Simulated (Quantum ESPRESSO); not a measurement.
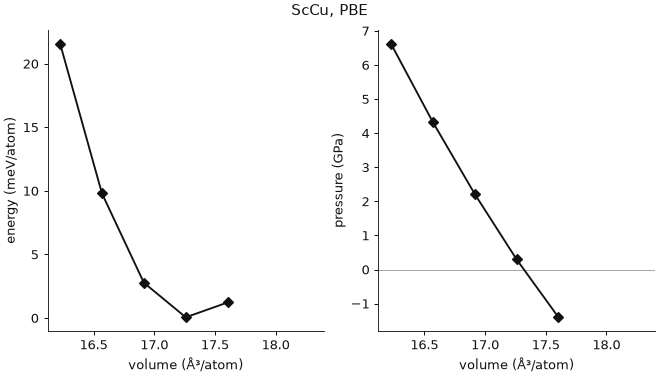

Plotted: energy and pressure against volume for ScCu, space group Pm-3m (No. 221).

Cell as given: a = 3.256 Å, b = 3.256 Å, c = 3.256 Å, α = 90.00°, β = 90.00°, γ = 90.00°; 2 atoms.

Computed with Quantum ESPRESSO 7.5: plane-wave DFT, no spin polarisation; energies at scaled volumes of the given cell, shape and fractions fixed, counted from the fit's minimum, third-order Birch-Murnaghan fit. Level: PBE.

- k mesh: 8×8×8
- occupations: Fermi–Dirac
- smearing width: 0.05 eV
- potentials: SSSP 1.3 efficiency PBE
- wave cutoff: 816.3 eV
- density cutoff: 5987 eV

The points at volume 17.95 Å³/atom and 18.29 Å³/atom are left out of the plot. What values does the calculation give there?

| volume (Å³/atom) | energy (meV/atom) | pressure (GPa) |
| --- | --- | --- |
| 17.95 | 5.90 | −2.96 |
| 18.29 | 13.74 | −4.33 |

The PBE equation of state behind this (2 atoms in its input) needed 2.5 min on one thread of Arm Neoverse V1. Launch command: `OMP_NUM_THREADS=1 pw.x -in pw.in > pw.out`. The host was shared with other jobs, which can slow a run.
